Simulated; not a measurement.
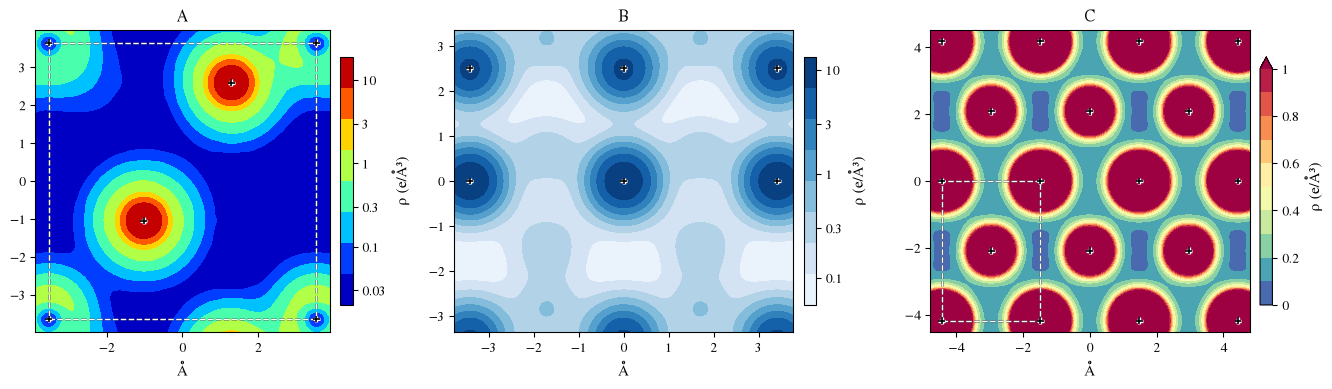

The valence charge density (pseudo) of 3 systems, each on a plane through atoms (crosses mark nuclei in the plane).

Theory: DFT, r2SCAN+rVV10, plane waves, PAW.

System 1: PI3, the (010) plane of the conventional cell. Space group P6₃; a structure from a database of computed crystals, not necessarily the ambient phase; started from the database structure prototype, which need not be the ambient phase.

```xyz
8
Lattice="7.0670 0.0000 0.0000 -3.5335 6.1202 0.0000 0.0000 0.0000 7.2831" Properties=species:S:1:pos:R:3 pbc="T T T"
P     3.5335    2.0400    4.6947
P     0.0000    4.0801    1.0531
I     1.2887    1.9198    3.6450
I     2.2448    4.2004    0.0034
I    -1.2266    5.9640    0.0034
I     4.5517    4.0443    3.6450
I     4.7601    0.1561    3.6450
I    -1.0182    2.0759    0.0034
```

System 2: In2O3, the (010) plane of the conventional cell. Space group P-3m1; started from the A-type La2O3 prototype, which need not be the ambient phase.

```xyz
5
Lattice="3.4187 0.0000 0.0000 -1.7093 2.9607 0.0000 0.0000 0.0000 6.0271" Properties=species:S:1:pos:R:3 pbc="T T T"
In    0.0000    1.9738    1.4352
In    1.7094    0.9869    4.5919
O     0.0000    0.0000    0.0000
O     0.0000    1.9738    3.9353
O     1.7094    0.9869    2.0918
```

System 3: AgF, the (011̄) plane of the conventional cell. Space group Pm-3m; started from the CsCl prototype, which need not be the ambient phase.

> Match each panel to its system.

Panel A is system 1, PI3: the plane holds P and I. P–I (2.48 Å): the density is about 0.62 e/Å³ at the midpoint. Panel B is system 2, In2O3: the plane holds In and O. Panel C is system 3, AgF: the plane holds Ag and F. Ag–F (2.56 Å): ρ at the midpoint is about 0.2 e/Å³.

Cost: 3 timed runs behind this (r2SCAN+rVV10 single point; inputs of 2 to 8 atoms) took 3.8 to 33 s of wall time each, on 2 to 4 threads of Arm Neoverse V1 or Arm Neoverse V2. Launch command of the longest: `dft run input.yaml --threads 4 --pin off --max-ram 4608MiB --backend cpu --events-out ev --progress --plain --runs-dir out`. The hosts were shared, so the times are rough. The program was a development build.
